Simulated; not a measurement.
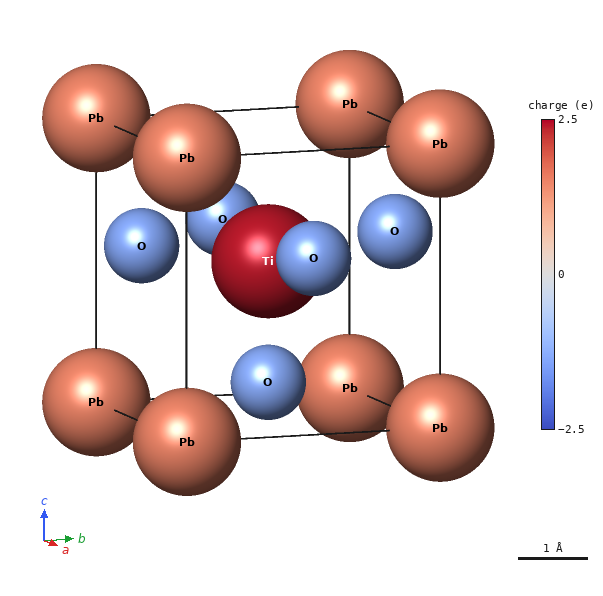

Crystal structure, spheres-only style, seen slightly off an axis. Lines trace the edges of the simulation cell. The atoms of this TiPbO$_{3}$ cell are coloured by their Bader charge.

Calculation details: unnamed code, DFT, PAW plane waves, HSE06; a cutoff energy of 420 eV, 2×2×2 k-mesh, Fermi-Dirac smearing of 0.1 eV, no spin polarisation.

Which way does the charge move?

Answer. Most positive: Ti; most negative: O. Charges: about Ti +2.4 e; Pb +1.5 e; O -1.3 e.

What is drawn is a measured structure from the Crystallography Open Database, scaled to 101.4 % of the listed volume; it hasn't been relaxed. An electronic-structure calculation with the program was run on it.

At this level of theory the cell isn't at rest (force components up to 1.6 eV/Å), so its distances can differ from those at equilibrium, the more so the softer the solid.

The run behind this (5 atoms in its input) needed 30 s of wall time on 2 threads (processor not recorded). The program was a development build.
